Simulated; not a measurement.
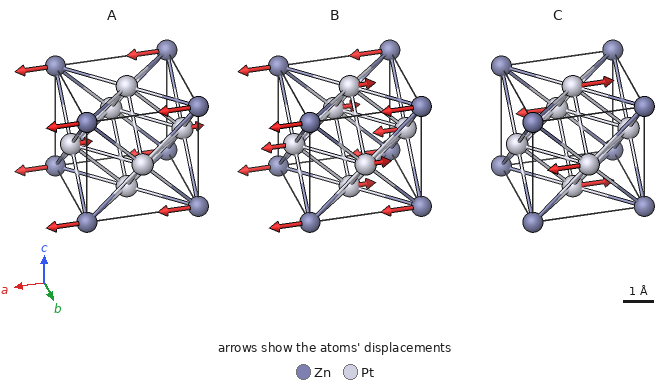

Three optical modes of solid ZnPt3 at 1.02 times its rest volume at the zone centre, in no order (one member of each degenerate set). The red arrows are the displacements of the atoms (eigenvector over the root of the mass), of arbitrary overall length and sign. A ball-and-stick model of the cell of the calculation, seen from a free direction.

The calculation used DFT PBEsol, scalar-relativistic, plane waves, PAW. Settings: plane-wave cutoff 420 eV; k-point mesh 12 × 12 × 12; occupations fermi dirac; smearing width 0.15 eV; no spin polarisation.

The frequencies depend somewhat on the k-mesh and the smearing.

Question: Order them from the lowest to the highest frequency (imaginary ones first).

Answer: C (105 cm⁻¹), A (128 cm⁻¹), B (187 cm⁻¹). C, T₂u: The Zn atoms stay at rest; all motion is along a; atoms of one kind move against one another, with no net shift of their sublattice. A, T₁u: All motion is along a; the kinetic energy is shared as Zn 67 %, Pt 33 %. B, T₁u: All motion is along a; the kinetic energy is shared as Pt 78 %, Zn 22 %. The crystal is metallic in this run.

Timing: a run of the PBEsol phonon calculation behind this took 11 min on one thread of Arm Neoverse V1, with a peak memory of 2 GiB. Command: `dft run input.yaml --threads 1 --pin off --max-ram 3072MiB --backend cpu --events-out ev --progress --plain --runs-dir out`. The host was shared, and the program was a development build.
